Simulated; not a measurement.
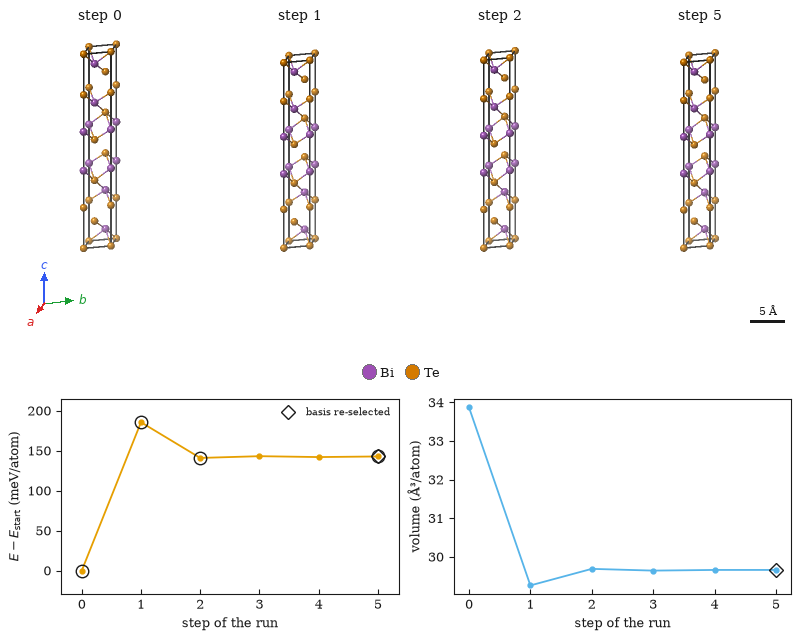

Frames of a relaxation of a crystal of Bi2Te3 (set up in R-3m), marked on the history of the run. The picture is a ball-and-stick view of the conventional cell (3 times the calculation's cell), seen slightly off an axis. Lengths and directions refer to the drawn axes.

The run lets cell and atoms move.

Theory: Kohn-Sham DFT of a periodic cell, PBE, built-in PAW.

Input file:
```yaml
crystal:
  lattice:
    - [2.193, 1.2661291403, 10.1656666667]
    - [-2.193, 1.2661291403, 10.1656666667]
    - [0.0, -2.5322582807, 10.1656666667]
  atoms:
    - { symbol: Bi, position: [0.6, 0.6, 0.6] }
    - { symbol: Bi, position: [0.4, 0.4, 0.4] }
    - { symbol: Te, position: [0.7905, 0.7905, 0.7905] }
    - { symbol: Te, position: [0.2095, 0.2095, 0.2095] }
    - { symbol: Te, position: [0.0, 0.0, 0.0] }
hamiltonian:
  xc: pbe
  pseudopotentials: { kind: paw }
kpoints:
  mp_grid: { grid: [7, 7, 7] }
scf:
  occupations: { method: fermi_dirac, width: 0.05 }
output:
  forces: true
  stress: true
  eigenvalues: true
  write_density: true
  write_potential: true
  elf: true
  volumetric_format: npy
relax:
  f_tol: 0.01
  max_steps: 40
  cell: { stress_tol: 0.05, p_target: 10.0 }
```

Run as
```bash
dft run input.yaml --threads 2 --pin off --max-ram 5632MiB --backend cpu --events-out ev --progress --plain --runs-dir out
```

**Describe the path.**

The energy rises by 143 meV per atom in 4 accepted moves (5 points after the start). With the target pressure of 10 GPa, the enthalpy E + pV changes by −120 meV per atom. Largest force component: 0.042 eV/Å at the start, 0.0026 eV/Å at the end. Pressure: 1.90 GPa at the start and 9.99 GPa at the end. At 1 point the geometry stayed and the basis and grid were re-selected for the new cell (energy shift of 0.8 meV per atom at most each time). The largest moves relative to the cell, 0.13 Å, are those of Te atoms. Largest moves by element: Te 0.13 Å, Bi 0.04 Å. The volume changes by −12.4 %, with a = b 4.386 → 4.197 Å (−4.3 %), c 30.497 → 29.164 Å (−4.4 %). Some distances before and after: Te–Te 3.638 → 3.300 Å, Bi–Te 3.247 → 3.129 Å, Bi–Te 3.074 → 2.995 Å. Bond angles that change, for instance: Bi–Te–Bi 91.0° → 88.9°, Te–Bi–Te 91.0° → 88.9°. The space group stays R-3m (No. 166). Energy changes below include the shifts from bases selected anew. From step 0 to 1: Te atoms move most (0.02 Å), volume −13.6 %, energy +186 meV per atom. From step 1 to 2: Te atoms move most (0.10 Å), volume +1.5 %, energy −44.7 meV per atom. From step 2 to 5: energy +1.9 meV per atom.

| step | E − E(0), meV/atom | largest force component, eV/Å | pressure, GPa | volume, Å³/atom | note |
| --- | --- | --- | --- | --- | --- |
| 0 | 0.00 | 0.0420 | 1.90 | 33.871 |  |
| 1 | 185.59 | 0.8214 | 12.61 | 29.258 |  |
| 2 | 140.93 | 0.0447 | 9.81 | 29.687 |  |
| 3 | 143.13 | 0.0135 | 10.02 | 29.642 |  |
| 4 | 142.02 | 0.0024 | 10.00 | 29.659 |  |
| 5 | 142.79 | 0.0026 | 9.99 | 29.659 | same geometry, new basis |

Cost: the PBE cell relaxation behind this (5 atoms in its input) needed 80 s of wall time on 2 threads of Intel Xeon Platinum 8259CL (Skylake/Cascade Lake), with a peak memory of 0.68 GiB. The host was shared, and the program was a development build.
